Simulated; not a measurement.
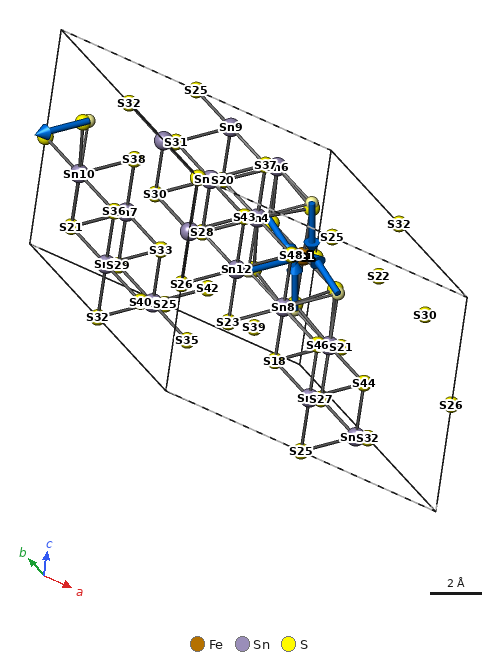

A relaxation of a defect cell of composition FeSn₁₅S₃₂. The starting structure is drawn faded, the final one solid; blue arrows show the displacements, magnified 10 times.

The picture is a ball-and-stick view of the cell of the calculation (origin shifted), seen from a free direction.

Case: Fe on a Sn site (a), charge +0, atoms relaxed at the host's cell.

All numbers below come from DFT PBE, scalar-relativistic, plane waves, PAW. (plane-wave cutoff 420 eV; k-point mesh 2 × 2 × 2; occupations gaussian; smearing width 0.01 eV; mesh shifted by (0.5, 0.5, 0.5); collinear spin; atoms relaxed in a fixed cell; force threshold 0.025 eV/Å; at most 45 steps)

### Atoms of which element are displaced furthest, and by how much?

Sulfur: up to 0.26 Å, against 0.04 Å for tin.

### What did the optimiser do to the structure, and how much energy did it gain?

The largest moves, 0.26 Å, are those of S atoms. Largest moves by element: S 0.26 Å, Sn 0.04 Å. Fe stays in place. The cell stays as it was. Near-neighbour distances that change, for instance: Fe–S 2.599 → 2.339 Å, Fe–S 2.599 → 2.361 Å, S–Sn 2.599 → 2.608 Å. Among the angles between lasting bonds that change: S–Sn–S 89.1° → 79.4°, S–Sn–S 89.1° → 79.8°, S–Sn–S 90.9° → 96.0°. The energy falls by 1.117 eV per cell of the calculation in 4 geometry steps. Largest force component: 0.97 eV/Å at the start, 0.012 eV/Å at the end. Cost: 9.4 min on 4 threads of Arm Neoverse V2, on a shared host, peak memory 6.8 GiB.
